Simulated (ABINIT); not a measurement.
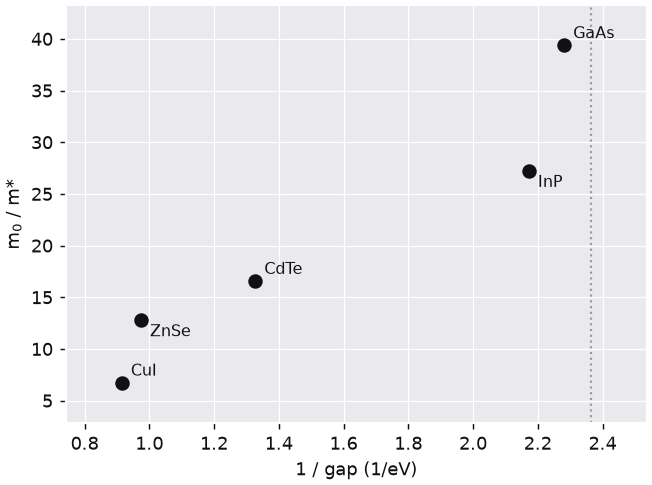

Inverse electron mass at the conduction-band bottom at Γ (harmonic mean of the principal masses, from density-functional perturbation theory in ABINIT) against the inverse direct gap on the same cell, functional and potentials, for zincblende compounds. No spin polarisation, no spin-orbit coupling; potentials: PseudoDojo NC SR LDA v0.4.1 standard, PseudoDojo NC SR PBE v0.4.1 standard, PseudoDojo NC SR PBEsol v0.4 stringent and PseudoDojo NC SR PBEsol v0.4.1 standard.

| compound | functional | a (Å) | gap at Γ (eV) | m*/m0 |
| --- | --- | --- | --- | --- |
| GaAs | PBEsol | 5.654 | 0.438 | 0.0254 |
| InP | LDA | 5.869 | 0.460 | 0.037 |
| CdTe | PBEsol | 6.410 | 0.753 | 0.060 |
| ZnSe | LDA | 5.668 | 1.027 | 0.078 |
| CuI | PBE | 6.063 | 1.093 | 0.149 |

Q: CdSe (PBEsol, a = 6.141 Å) has a gap of 0.423 eV (dotted line). Estimate its electron mass.

A: The two-band k·p rule m0/m* = 1 + Ep/Eg turns each pair into an energy Ep: GaAs 16.8, InP 12.1, CdTe 11.7, ZnSe 12.1 and CuI 6.3 eV, with a median of 12.1 eV. Ep varies from compound to compound, so the gap fixes the mass only roughly. With the median, m*/m0 = 1/(1 + 12.1/0.423) = 0.034. The run gives 0.043 (Ep = 9.3 eV), so the estimate is 22 % low.

This Ep is only what the two-band rule gives at this level of theory; tabulated Kane energies are larger. An understated gap makes such a mass too light. Spin-orbit coupling is left out, which matters for I, Te, In, Se and As. InP and ZnSe: the cell was built from a pattern and not relaxed, so its bond lengths can be off. The usual form of CdSe is wurtzite, though both occur.

Timing: 12 timed runs behind this (inputs of 2 atoms) took 23 s to 3.5 min of wall time each (median 91 s), on 1 to 4 threads or MPI ranks of various AMD EPYC, Arm Neoverse and Intel Xeon processors. For example: LDA single point (2 runs), 23 to 46 s each on one thread; PBEsol single point (3 runs), 30 to 91 s each on 1 to 4 threads or MPI ranks; PBE single point, 2 min on one thread. Launch command of the longest: `abinit run.abi > log 2>&1`. Each time covers all that its run computed. The hosts were shared with other jobs.
